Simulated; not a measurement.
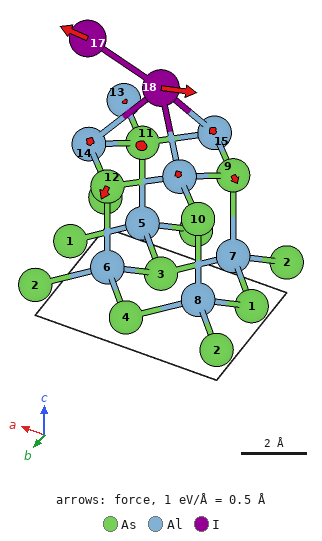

Starting geometry of a slab of composition Al4As4I (cut from the F-43m phase) with the computed forces as red arrows. A ball-and-stick model of the cell of the calculation, outlined in the plane, without the vacuum (origin shifted), seen from a free direction.

Case: 1 I2 a cell, tilted, over a hollow As-Al site. The slab is the (1 1 1) face of AlAs with I2 on it. 8 atoms are held fixed.

Method: DFT PBE+D3(BJ), scalar-relativistic, plane waves, PAW. (plane-wave cutoff 420 eV; k-point mesh 2 × 2 × 1; occupations gaussian; smearing width 0.05 eV; no spin polarisation; dipole correction; atoms relaxed in a fixed cell; force threshold 0.04 eV/Å; at most 100 steps)

> What follows when this structure is relaxed?

It isn't relaxed: the largest force vector, on an I atom, is 2.27 eV/Å. The final displacements follow the starting forces only in part (cosine between the two patterns 0.51). An I atom moves most: 1.25 Å at 79° to the normal (+c side). By element the largest moves are I 1.25 Å, Al 0.55 Å, As 0.41 Å. The cell doesn't change. Near-neighbour distances that change, for instance: I–I 2.764 → 4.073 Å, Al–I 3.695 → 2.545 Å, Al–I 3.110 → 4.126 Å, As–I 3.511 → 4.123 Å. New near contacts form, among them: Al–I (3.70 → 2.54 Å). Near contacts open, among them: Al–I (3.11 → 4.13 Å), I–I (2.76 → 4.07 Å). Among the angles between lasting bonds that change: As–Al–I 78.3° → 101.8°, As–Al–As 114.6° → 94.7°, Al–As–Al 114.6° → 96.8°. After 10 geometry steps the energy has fallen by 2.768 eV per cell of the calculation. Largest force component left free by the constraints: 1.7 eV/Å at the start, 0.024 eV/Å at the end.

Limits of the set-up: the k-point mesh may be coarse for a cell with partly filled bands; the periodic images lie only 8.0 Å apart, so the values are limited by the cell's size.

Run time: the PBE+D3(BJ) relaxation behind this (18 atoms in its input) took 3.4 min (wall time) on 4 threads of Intel Xeon Platinum 8259CL (Skylake/Cascade Lake), with a peak memory of 3 GiB. The command was `dft run input.yaml --threads 4 --pin off --max-ram 10240MiB --backend cpu --events-out ev --progress --plain --runs-dir out`. The host was shared with other jobs. The program was a development build.
